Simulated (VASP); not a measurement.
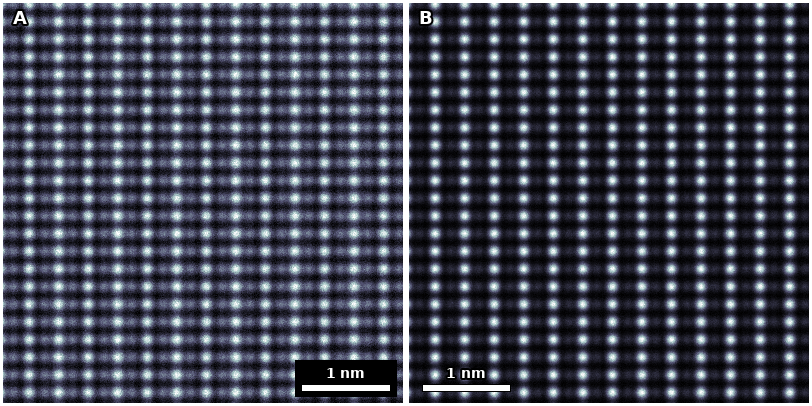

Two simulated images of the same area of ScTe (P6_3/mmc, No. 194) along [210], with a probe of 1.07 Å. One is incoherent Z contrast (Z^1.7 per atom), the other the projected potential of neutral atoms blurred by the probe (iDPC-like, thin sample). Brightness is counted from the darkest point of the image. Shot noise was added. Atomic positions: coordinates from a relaxation with VASP, VASP Kohn-Sham DFT of a periodic cell, BLYP with D3(BJ), VASP PAW PBE potentials, recommended.

> Which panel is which, and how can one tell?

B is the Z-contrast image and A the potential image. The columns of 1 Sc per repeat reach about 19 % of the brightest peak (1 Te) in B but about 49 % in A, mainly since the potential grows much more slowly with atomic number.

Cost: the BLYP+D3(BJ) cell relaxation behind this (8 atoms in its input) took 24 min of wall time on one MPI rank of Intel Xeon 6975P-C (Granite Rapids). Command: `mpirun -np 1 vasp_std > vasp.out`. The host was shared with other jobs.
